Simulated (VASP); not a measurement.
## Electronic-structure run of Bi₂Se₃ (part 2 of 2)

The same run, continued: Bi₂Se₃ (R-3m, 5 atoms in the cell); Kohn-Sham DFT of a periodic cell, PBE, VASP PAW PBE potentials, recommended, no spin polarisation (VASP 6.6.1); cutoff 520 eV, 9×9×8 k-mesh, Gaussian smearing of 0.03 eV. The structure derives from an entry of the Crystallography Open Database.

Geometry of the input (Å; fractional positions):
```
2.0657  1.1926  9.5276
-2.0657  1.1926  9.5276
0.0000  -2.3853  9.5276
Bi 0.4003  0.4003  0.4003
Bi 0.5997  0.5997  0.5997
Se 0.0000  0.0000  0.0000
Se 0.2115  0.2115  0.2115
Se 0.7885  0.7885  0.7885
```

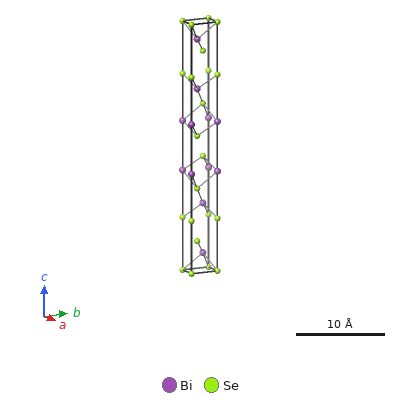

Fig. 1: The structure as given in the input (ball-and-stick view of the cell 3 times as large as that of the calculation, set on its symmetry axes, seen slightly off an axis). An atom can appear more than once, as a periodic image.

### Parts of OUTCAR, continued
```
  ion indices of the primitive-cell ions
   primitive index   ion index
                 1           1
                 2           2
                 3           3
                 4           4
                 5           5

----------------------------------------------------------------------------------------

 KPOINTS: Automatic mesh

Automatic generation of k-mesh.
 Grid dimensions read from file:
 generate k-points for:    9    9    8

 Generating k-lattice:

  Cartesian coordinates                     Fractional coordinates (reciprocal lattice)
     0.026894258  0.015527407  0.003887347     0.111111111  0.000000000 -0.000000000
    -0.026894258  0.015527407  0.003887347     0.000000000  0.111111111 -0.000000000
     0.000000000 -0.034936666  0.004373266    -0.000000000 -0.000000000  0.125000000

  Length of vectors
     0.031297172  0.031297172  0.035209318

  Shift w.r.t. Gamma in fractional coordinates (k-lattice)
     0.000000000  0.000000000  0.000000000

 -----------------------------------------------------------------------------
|                                                                             |
|           W    W    AA    RRRRR   N    N  II  N    N   GGGG   !!!           |
|           W    W   A  A   R    R  NN   N  II  NN   N  G    G  !!!           |
|           W    W  A    A  R    R  N N  N  II  N N  N  G       !!!           |
|           W WW W  AAAAAA  RRRRR   N  N N  II  N  N N  G  GGG   !            |
|           WW  WW  A    A  R   R   N   NN  II  N   NN  G    G                |
|           W    W  A    A  R    R  N    N  II  N    N   GGGG   !!!           |
|                                                                             |
|     Your reciprocal lattice and k-lattice belong to different lattice       |
|     classes:                                                                |
|                                                                             |
|        The reciprocal lattice is rhombohedral (trigonal),                   |
|        whereas your k-lattice is base-centered monoclinic.                  |
|                                                                             |
|     Results are often still useful ...                                      |
|                                                                             |
 -----------------------------------------------------------------------------

 WARNING: IBZKPT: internal override: KBLOWUP is changed to .FALSE.
      ... skipping the blow-up phase ...

 Subroutine IBZKPT returns following result:
 ===========================================

 Found    185 irreducible k-points:

 Following reciprocal coordinates:
            Coordinates               Weight
  0.000000  0.000000  0.000000      1.000000
  0.111111  0.000000  0.000000      4.000000
  0.222222 -0.000000 -0.000000      4.000000
  0.333333 -0.000000  0.000000      4.000000
  0.444444 -0.000000 -0.000000      4.000000
  0.111111  0.111111  0.000000      2.000000
  0.222222  0.111111  0.000000      4.000000
  0.333333  0.111111  0.000000      4.000000
  0.444444  0.111111 -0.000000      4.000000
 -0.444444  0.111111  0.000000      4.000000
 -0.333333  0.111111  0.000000      4.000000
 -0.222222  0.111111  0.000000      4.000000
 -0.111111  0.111111  0.000000      2.000000
  0.222222  0.222222 -0.000000      2.000000
  0.333333  0.222222 -0.000000      4.000000
  0.444444  0.222222 -0.000000      4.000000
 -0.444444  0.222222  0.000000      4.000000
 -0.333333  0.222222 -0.000000      4.000000
 -0.222222  0.222222  0.000000      2.000000
  0.333333  0.333333  0.000000      2.000000
  0.444444  0.333333  0.000000      4.000000
 -0.444444  0.333333  0.000000      4.000000
 -0.333333  0.333333  0.000000      2.000000
  0.444444  0.444444 -0.000000      2.000000
 [... further k-points ...]
   k-points           NKPTS =    185   k-points in BZ     NKDIM =    185   number of bands    NBANDS=     28
   number of dos      NEDOS =    301   number of ions     NIONS =      5
   total plane-waves  NPLWV = 512000
   dimension x,y,z NGX =    80 NGY =   80 NGZ =   80
   dimension x,y,z NGXF=   160 NGYF=  160 NGZF=  160
   ions per type =               2   3
   NGX,Y,Z   is equivalent  to a cutoff of  13.54, 13.54, 13.54 a.u.
   NGXF,Y,Z  is equivalent  to a cutoff of  27.08, 27.08, 27.08 a.u.
 SYSTEM =  Bi2Se3
   PREC   = accura    normal or accurate (medium, high low for compatibility)
   ISTART =      0    job   : 0-new  1-cont  2-samecut
   ICHARG =      2    charge: 1-file 2-atom 10-const
   ISPIN  =      1    spin polarized calculation?
   LNONCOLLINEAR =      F non collinear calculations
   LSORBIT =      F    spin-orbit coupling
   LASPH  =      T    aspherical Exc in radial PAW
   ENCUT  =  520.0 eV  38.22 Ry    6.18 a.u.  18.26 18.26 18.26*2*pi/ulx,y,z
   NELM   =     80;   NELMIN=  2; NELMDL= -5     # of ELM steps
   EDIFF  = 0.1E-05   stopping-criterion for ELM
   LREAL  =      F    real-space projection
   EDIFFG = 0.1E-04   stopping-criterion for IOM
   NSW    =      0    number of steps for IOM
   IBRION =     -1    ionic relax: 0-MD 1-quasi-New 2-CG
   NFREE  =      0    steps in history (QN), initial steepest desc. (CG)
   ISIF   =      2    stress and relaxation
   ISYM   =      2    0-nonsym 1-usesym 2-fastsym
   POTIM  = 0.5000    time-step for ionic-motion
   TEBEG  =    0.0;   TEEND  =   0.0 temperature during run
   PSTRESS=    0.0 pullay stress
   NELECT =      48.0000    total number of electrons
   NUPDOWN=      -1.0000    fix difference up-down
   EMIN   =  10.00;   EMAX   =-10.00  energy-range for DOS
   EFERMI =   0.00;   METHOD = LEGACY
   ISMEAR =     0;   SIGMA  =   0.03  broadening in eV -4-tet -1-fermi 0-gaus
   EFERMI_NEDOS =   21; number of points for ismear=-14 and -15
   IALGO  =     68    algorithm
   IMIX   =      4    mixing-type and parameters
     AMIX     =   0.40;   BMIX     =  1.00
     AMIX_MAG =   1.60;   BMIX_MAG =  1.00
  volume/ion in A,a.u.               =      28.17       190.08
  Fermi-wavevector in a.u.,A,eV,Ry     =   1.143542  2.160981 17.792180  1.307688
  Thomas-Fermi vector in A             =   2.280237
   LORBIT       =      0    0 simple, 1 ext, 2 COOP (PROOUT), +10 PAW based schemes
   GGA     = PE    functional components
   LHFCALC =     F    Hartree Fock is set to
   AEXX    =    0.0000 exact exchange contribution
   IVDW    =     0    specifies the selected vdW correction
   LEPSILON=     F    determine dielectric tensor
   LRPA    =     F    only Hartree local field effects (RPA)
 non-spin polarized calculation
 RMM-DIIS sequential band-by-band and
 Gauss-broadening in eV      SIGMA  =   0.03
  energy-cutoff  :      520.00
  volume of cell :      140.83
 maximum number of plane-waves:      3839
 NGX is ok and might be reduce to    80
   NGX = 37   NGY = 37   NGZ = 37

 number of electron      48.0000004 magnetization

 Free energy of the ion-electron system (eV)
  ---------------------------------------------------
  ext. energy  EPLUGINS =         0.00000000
  ---------------------------------------------------
  free energy    TOTEN  =       -20.14056443 eV

  energy without entropy =      -20.14056443  energy(sigma->0) =      -20.14056443

 E-fermi :   5.1760     XC(G=0):  -9.5341     alpha+bet :-10.1217

 val. band max:        5.0811425076   @ k =   0.0000   0.0000   0.0000
 cond. band min:       5.2709404803   @ k =   0.0000   0.0000   0.0000
 fundamental gap:      0.1897979727
 Fermi energy:         5.1760405208

 k-point     1 :       0.0000    0.0000    0.0000
  band No.  band energies     occupation
      1     -18.0794      2.00000
      2     -18.0794      2.00000
      3     -18.0774      2.00000
      4     -18.0774      2.00000
      5     -18.0713      2.00000
      6     -18.0685      2.00000
      7     -18.0592      2.00000
      8     -18.0592      2.00000
      9     -18.0561      2.00000
     10     -18.0561      2.00000
     11      -9.4401      2.00000
     12      -8.6506      2.00000
     13      -7.8547      2.00000
     14      -4.5104      2.00000
     15      -3.7137      2.00000
     16       2.8493      2.00000
     17       2.9085      2.00000
     18       3.1470      2.00000
     19       3.1470      2.00000
     20       3.2192      2.00000
     21       3.2192      2.00000
     22       3.8317      2.00000
     23       3.8317      2.00000
     24       5.0811      1.99999
     25       5.2709      0.00001
     26       6.4319      0.00000
     27       6.4319      0.00000
     28       7.2083      0.00000

 k-point     2 :       0.1111    0.0000    0.0000
  band No.  band energies     occupation
      1     -18.0811      2.00000
      2     -18.0788      2.00000
      3     -18.0763      2.00000
      4     -18.0744      2.00000
      5     -18.0694      2.00000
      6     -18.0667      2.00000
      7     -18.0609      2.00000
      8     -18.0596      2.00000
      9     -18.0578      2.00000
     10     -18.0561      2.00000
     11      -9.3267      2.00000
     12      -8.5547      2.00000
     13      -7.7862      2.00000
     14      -4.5784      2.00000
     15      -3.8428      2.00000
     16       2.1004      2.00000
     17       2.2098      2.00000
     18       2.7270      2.00000
     19       2.8670      2.00000
     20       3.3651      2.00000
     21       3.6446      2.00000
     22       3.6615      2.00000
     23       3.9948      2.00000
     24       4.4231      2.00000
     25       6.0927      0.00000
     26       6.8043      0.00000
     27       6.8253      0.00000
     28       7.2789      0.00000

 k-point     3 :       0.2222   -0.0000   -0.0000
  band No.  band energies     occupation
      1     -18.0866      2.00000
      2     -18.0833      2.00000
      3     -18.0695      2.00000
      4     -18.0677      2.00000
      5     -18.0675      2.00000
      6     -18.0632      2.00000
      7     -18.0625      2.00000
      8     -18.0595      2.00000
      9     -18.0589      2.00000
     10     -18.0556      2.00000
     11      -8.9948      2.00000
     12      -8.2866      2.00000
     13      -7.6040      2.00000
     14      -4.8314      2.00000
     15      -4.2095      2.00000
     16       1.1506      2.00000
     17       1.5202      2.00000
     18       1.9587      2.00000
     19       2.2667      2.00000
     20       2.8457      2.00000
     21       3.3953      2.00000
     22       3.7638      2.00000
     23       3.9228      2.00000
     24       4.5128      2.00000
     25       6.3509      0.00000
     26       6.9104      0.00000
     27       7.2275      0.00000
     28       7.6729      0.00000

 k-point     4 :       0.3333   -0.0000    0.0000
  band No.  band energies     occupation
      1     -18.0939      2.00000
      2     -18.0892      2.00000
      3     -18.0715      2.00000
      4     -18.0665      2.00000
      5     -18.0664      2.00000
      6     -18.0629      2.00000
      7     -18.0565      2.00000
      8     -18.0540      2.00000
      9     -18.0530      2.00000
     10     -18.0523      2.00000
     11      -8.4765      2.00000
     12      -7.9245      2.00000
     13      -7.3930      2.00000
     14      -5.2985      2.00000
     15      -4.7170      2.00000
     16       0.1722      2.00000
     17       1.2970      2.00000
     18       1.6224      2.00000
     19       1.9097      2.00000
     20       2.3604      2.00000
     21       2.6169      2.00000
     22       3.5691      2.00000
     23       3.8051      2.00000
     24       4.4912      2.00000
     25       6.0894      0.00000
     26       7.0924      0.00000
     27       7.4009      0.00000
     28       8.1361      0.00000

 k-point     5 :       0.4444   -0.0000   -0.0000
  band No.  band energies     occupation
      1     -18.0990      2.00000
      2     -18.0934      2.00000
      3     -18.0739      2.00000
      4     -18.0686      2.00000
      5     -18.0669      2.00000
      6     -18.0619      2.00000
      7     -18.0523      2.00000
      8     -18.0488      2.00000
      9     -18.0486      2.00000
     10     -18.0476      2.00000
     11      -7.8655      2.00000
     12      -7.6450      2.00000
     13      -7.3890      2.00000
     14      -5.6637      2.00000
     15      -5.2038      2.00000
     16      -0.3833      2.00000
     17       1.4021      2.00000
     18       1.6130      2.00000
     19       1.7191      2.00000
     20       2.0936      2.00000
     21       2.0999      2.00000
     22       2.9633      2.00000
     23       3.8028      2.00000
     24       4.5018      2.00000
     25       5.9193      0.00000
     26       6.9531      0.00000
     27       7.9568      0.00000
     28       8.1744      0.00000

 [... the levels of 18 k-points are left out ...]

 k-point    24 :       0.4444    0.4444   -0.0000
  band No.  band energies     occupation
      1     -18.0989      2.00000
      2     -18.0935      2.00000
      3     -18.0739      2.00000
      4     -18.0687      2.00000
      5     -18.0670      2.00000
      6     -18.0618      2.00000
      7     -18.0521      2.00000
      8     -18.0489      2.00000
      9     -18.0486      2.00000
     10     -18.0477      2.00000
     11      -7.8783      2.00000
     12      -7.5725      2.00000
     13      -7.4527      2.00000
     14      -5.7025      2.00000
     15      -5.1532      2.00000
     16      -0.1677      2.00000
     17       0.8534      2.00000
     18       1.2179      2.00000
     19       1.5395      2.00000
     20       2.5398      2.00000
     21       3.0978      2.00000
     22       3.2009      2.00000
     23       3.3762      2.00000
     24       3.9118      2.00000
     25       6.4935      0.00000
     26       7.1252      0.00000
     27       7.6055      0.00000
     28       8.0750      0.00000

 [... further k-points ...]

------------------------ aborting loop because EDIFF is reached ----------------------------------------

  FORCE on cell =-STRESS in cart. coord.  units (eV):
  Direction    XX          YY          ZZ          XY          YZ          ZX
  --------------------------------------------------------------------------------------
  -------------------------------------------------------------------------------------
  Total        2.5151776      2.5151776      2.5225088      0.0000000     -0.0000000      0.0000000
  in kB       28.6134276     28.6134276     28.6968293      0.0000000     -0.0000000      0.0000000
  external PRESSURE =      28.6412282 kB  Pullay stress =       0.0000000 kB

 VOLUME and BASIS-vectors are now :
 -----------------------------------------------------------------------------
  energy-cutoff  :      520.00
  volume of cell :      140.83
      direct lattice vectors                 reciprocal lattice vectors
     2.065703224  1.192634312  9.527585870     0.242048322  0.139746664  0.034986127
    -2.065703224  1.192634312  9.527585870    -0.242048322  0.139746664  0.034986127
     0.000000000 -2.385268625  9.527585870     0.000000000 -0.279493328  0.034986127

 POSITION                                       TOTAL-FORCE (eV/Angst)
 -----------------------------------------------------------------------------------
      0.00000     -0.00000     11.44141        -0.000000     -0.000000      0.008722
      0.00000     -0.00000     17.14135        -0.000000      0.000000     -0.008722
      0.00000      0.00000      0.00000         0.000000      0.000000     -0.000000
      0.00000     -0.00000      6.04386        -0.000000      0.000000     -0.087211
      0.00000     -0.00000     22.53890        -0.000000     -0.000000      0.087211
 -----------------------------------------------------------------------------------
    total drift:                                0.000000     -0.000000      0.000000

  FREE ENERGIE OF THE ION-ELECTRON SYSTEM (eV)
  ---------------------------------------------------
  free  energy   TOTEN  =       -20.1405644343 eV

  energy  without entropy=      -20.1405644320  energy(sigma->0) =      -20.14056443
```

### CONTCAR
```
Bi2Se3
   1.00000000000000
     2.0657032238999999    1.1926343123000001    9.5275858699999993
    -2.0657032238999999    1.1926343123000001    9.5275858699999993
     0.0000000000000000   -2.3852686248000001    9.5275858699999993
  Bi              Se
     2     3
Direct
     0.4002905472867084    0.4002905472867084    0.4002905472867084
     0.5997094527132916    0.5997094527132916    0.5997094527132916
     0.0000000000000000    0.0000000000000000    0.0000000000000000
     0.2114513455103761    0.2114513455103761    0.2114513455103761
     0.7885486544896239    0.7885486544896239    0.7885486544896239

  0.00000000E+00  0.00000000E+00  0.00000000E+00
  0.00000000E+00  0.00000000E+00  0.00000000E+00
  0.00000000E+00  0.00000000E+00  0.00000000E+00
  0.00000000E+00  0.00000000E+00  0.00000000E+00
  0.00000000E+00  0.00000000E+00  0.00000000E+00
```

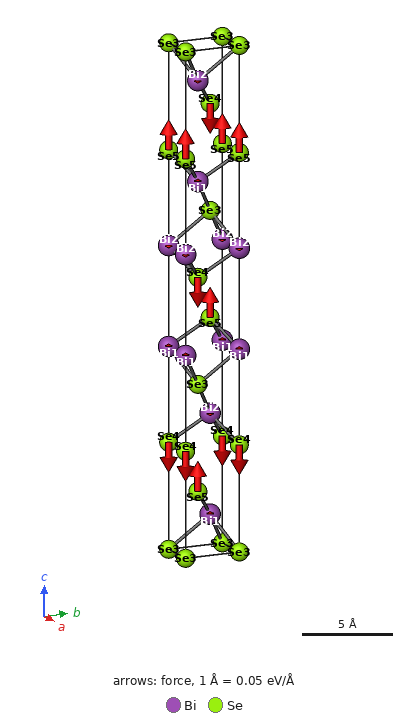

Fig. 2: Forces on the atoms as red arrows (ball-and-stick view of the cell 3 times as large as that of the calculation, set on its symmetry axes, seen slightly off an axis; atoms are numbered from 1 in the order of the input). The largest act on Se4, Se5 (0.09 eV/Å). The geometry is not a stationary point of this energy.

Run time: the PBE band structure behind this (5 atoms in its input) took 55 min (wall time) on 2 MPI ranks of AMD EPYC 9R45 (Zen 5). Launch command: `mpirun -np 2 vasp_std > vasp.out`. The host was shared with other jobs, which can slow a run.
